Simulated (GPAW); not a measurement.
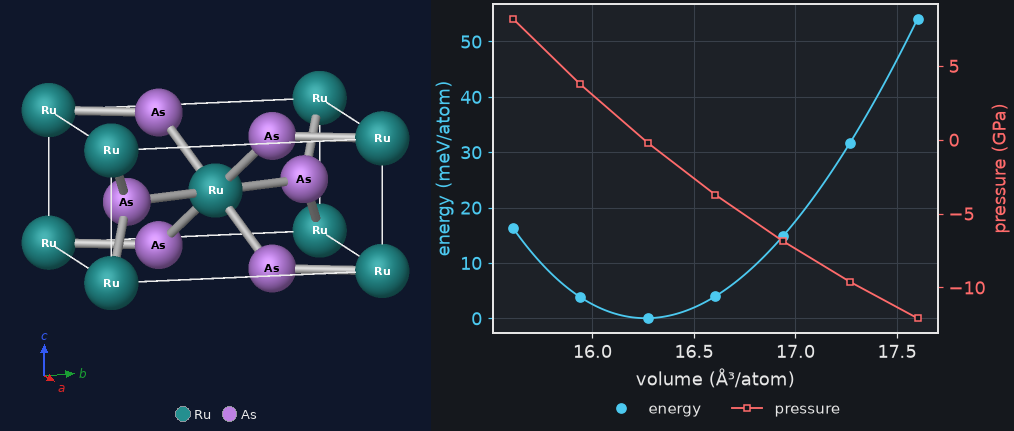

Computed with GPAW 26.7.0: PAW DFT in plane waves, on a grid or in atomic orbitals, no spin polarisation; energies at scaled volumes of the given cell, shape and fractions fixed, counted from the fit's minimum, third-order Birch-Murnaghan fit. Level: LDA.

- k mesh: 4×3×6
- occupations: Fermi–Dirac
- smearing width: 0.05 eV
- potentials: GPAW PAW data sets (gpaw data 1.2.1)
- wave cutoff: 600 eV
- program settings: basis pw

Cell as given: a = 5.428 Å, b = 6.183 Å, c = 2.969 Å, α = 90.00°, β = 90.00°, γ = 90.00°; 6 atoms.

Caption: Energy and pressure against volume for As₂Ru, space group Pnnm (No. 58). The conventional cell is drawn beside the plot.

A third-order Birch–Murnaghan fit gives V0 = 16.26 Å³/atom, B0 = 183 GPa and B′ = 4.8. The energy is 16.27 meV/atom at volume 15.61 Å³/atom and 54.09 meV/atom at 17.60 Å³/atom; the lowest computed point is at volume 16.27 Å³/atom (0.00 meV/atom), in a single well. The pressure falls from 8.18 GPa at volume 15.61 Å³/atom to −12.09 GPa at 17.60 Å³/atom, and changes sign near 16.25 Å³/atom.

Limits of the calculation: the atomic fractions, and in a volume scan the shape, are frozen while scaling, which makes layered, chain and framework solids too stiff.

Input file:
```
from ase import Atoms
from ase.eos import EquationOfState
from ase.io import Trajectory
from ase.units import GPa
from gpaw import GPAW, PW

atoms = Atoms(['Ru', 'Ru', 'As', 'As', 'As', 'As'],
              cell=[[5.4279, 0.0, 0.0],
                    [0.0, 6.1834, 0.0],
                    [0.0, 0.0, 2.9685]],
              scaled_positions=[[0.5, 0.5, 0.5],
                                [0.0, 0.0, 0.0],
                                [0.33, 0.8666, 0.5],
                                [0.67, 0.1334, 0.5],
                                [0.83, 0.6334, 0.0],
                                [0.17, 0.3666, 0.0]],
              pbc=True)

traj = Trajectory('eos.traj', 'w')
volumes, energies = [], []
for x in [0.94, 0.96, 0.98, 1.0, 1.02, 1.04, 1.06]:
    a = atoms.copy()
    a.set_cell(atoms.cell * x**(1 / 3), scale_atoms=True)
    calc = GPAW(mode=PW(600),
                xc='LDA',
                kpts={'size': (4, 3, 6), 'gamma': True},
                occupations={'name': 'fermi-dirac', 'width': 0.05},
                nbands=46,
                convergence={'density': 1e-05, 'energy': 1e-05},
                maxiter=150,
                txt=f'eos-{x:.2f}.txt')
    a.calc = calc
    energies.append(a.get_potential_energy(force_consistent=True))
    volumes.append(a.get_volume())
    p = -a.get_stress()[:3].mean() / GPa
    calc.write(f'eos-{x:.2f}.gpw')
    traj.write(a)
    print(f'{x:.2f} {volumes[-1]:10.4f} A^3 {energies[-1]:14.6f} eV {p:9.3f} GPa', flush=True)

v0, e0, B = EquationOfState(volumes, energies, eos='birchmurnaghan').fit()
print(f'V0 = {v0:.4f} A^3, E0 = {e0:.6f} eV, B0 = {B / GPa:.2f} GPa')
```

Run as:
```bash
OMP_NUM_THREADS=1 python run.py
```

Run time: the LDA equation of state behind this (6 atoms in its input) needed 8 min on one thread of Arm Neoverse V2. The host was shared with other jobs.
